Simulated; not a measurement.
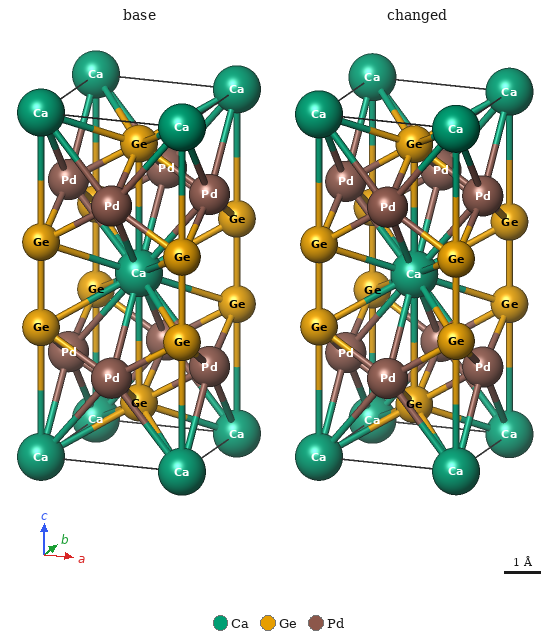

Left: solid CaGe₂Pd₂ (set up in I4/mmm). Right: the same structure after one change, at the same scale. A ball-and-stick model of the conventional cell (2 times the calculation's cell), seen slightly off an axis. Lengths and directions refer to the drawn axes.

Theory: DFT PBEsol, scalar-relativistic, plane waves, PAW. (plane-wave cutoff 420 eV; k-point mesh 12 × 12 × 12; occupations gaussian; smearing width 0.1 eV; no spin polarisation)

Q: Which change leads from the left to the right?

A: The volume is changed by −6.0 %. The cell's shape and the atoms are relaxed at that volume.

Q: How do the computed properties respond?

A: The drawn cell changes as follows: a = b 4.270 → 4.151 Å (−2.8 %), c 10.094 → 10.042 Å (−0.5 %); the volume changes by −6.0 %. The largest moves relative to the cell, 0.038 Å, are those of Ge atoms. Pd and Ca stay in place. Near-neighbour distances before and after: Ca–Ge 3.268 → 3.173 Å, Ge–Ge 2.500 → 2.412 Å, Ca–Pd 3.305 → 3.257 Å, Ge–Pd 2.486 → 2.451 Å. The space group stays I4/mmm (No. 139). It costs 22.6 meV per atom. Pressure: 0.0 GPa before, 6.9 GPa after. It is metallic before and after.

Wall times with 5 atoms in the input: PBEsol single point, 73 s; PBEsol fixed-volume relaxation, 80 s. They ran on 2 threads of Arm Neoverse V2. Launch command: `dft run input.yaml --threads 2 --pin off --max-ram 5120MiB --backend cpu --events-out ev --progress --plain --runs-dir out`. Each time covers all that its run computed. The hosts were shared, and the program was a development build.
